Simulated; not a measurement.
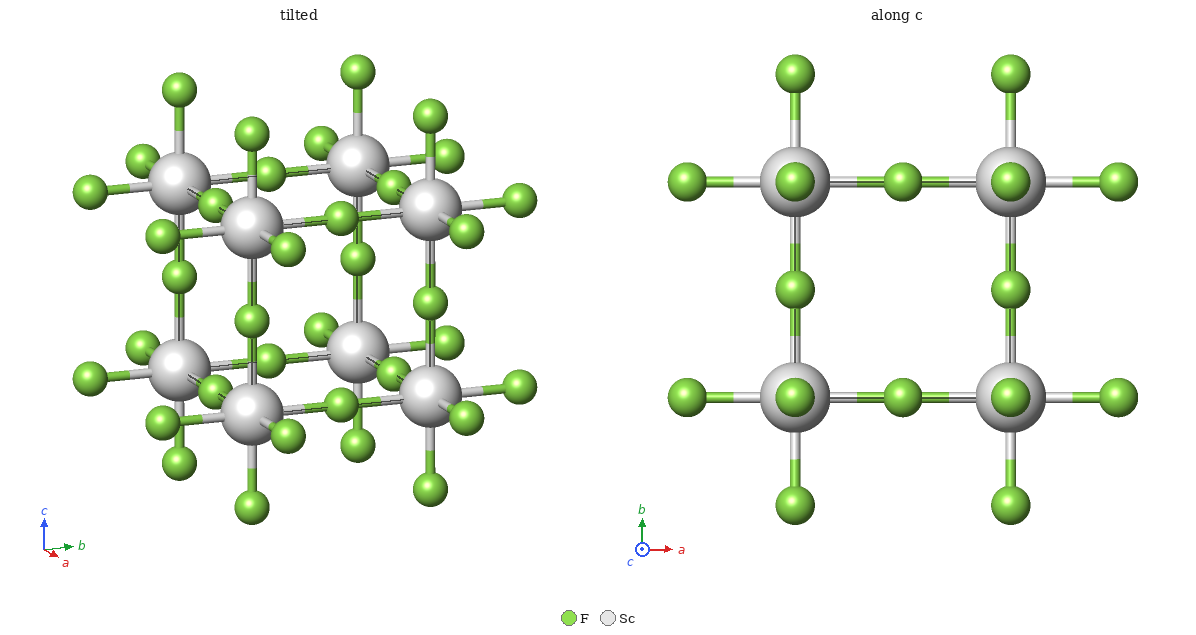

Drawn in the ball-and-stick manner and seen slightly off an axis and along the c axis. The lines enclose the unit cell; boundary atoms appear with their images. A few atoms beyond the faces are included. Cell: a = 4.03 Å, b = 4.03 Å, c = 4.03 Å, α = 90.00°, β = 90.00°, γ = 90.00°.

The model was built from a structure as deposited in the Crystallography Open Database. Earlier steps of the study may have refined or changed the cell and positions. An electronic-structure calculation with the program was run on it.

**What structure is drawn here?**

It has the composition ScF₃. Within 0.01 Å the space group is Pm-3m (No. 221), primitive cubic: ReO₃ type. It has 4 atoms to the cell (1 Sc, 3 F). F is surrounded by two Sc in a linear arrangement at about 2.0 Å. Sc is linked to six F in an octahedral arrangement at about 2.0 Å. The bonds build a three-dimensional framework.

Run with an electronic-structure code, DFT r2SCAN, scalar-relativistic, plane waves, PAW and these settings: a cutoff energy of 500 eV, k-points about 0.26 Å⁻¹ apart, Gaussian smearing of 0.02 eV, no spin polarisation.

**How large a gap does the method give, if there is one?**

An insulator at this level, with a gap of 6.98 eV, indirect.

**Give the Bader charge of each element.**

Sc +2.29 e; F -0.76 e.

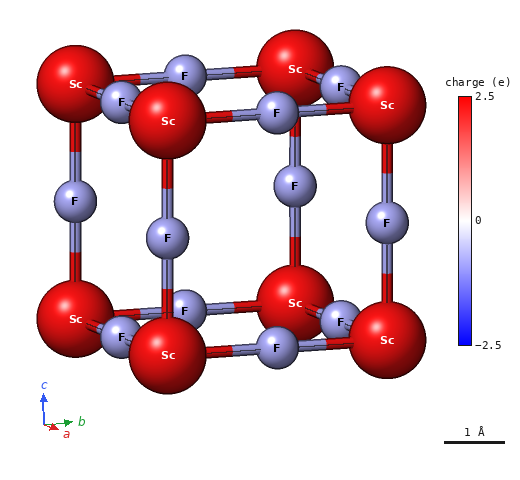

The atoms coloured by those charges. The run's cell of 4 atoms is drawn, so axes and origin can differ from the first picture.

**Are forces and stress small enough to call this relaxed?**

Yes. All forces vanish to within 0.01 eV/Å. The pressure is 0.0 GPa, close to zero.

Run time: a run of the r2SCAN single point behind this (4 atoms in its input) needed 72 s of wall time on one thread of Arm Neoverse V1, with a peak memory of 0.46 GiB. The command was `dft run input.yaml --threads 1 --pin off --max-ram 2560MiB --backend cpu --events-out ev --progress --plain --runs-dir out`. The host was shared, and the program was a development build.
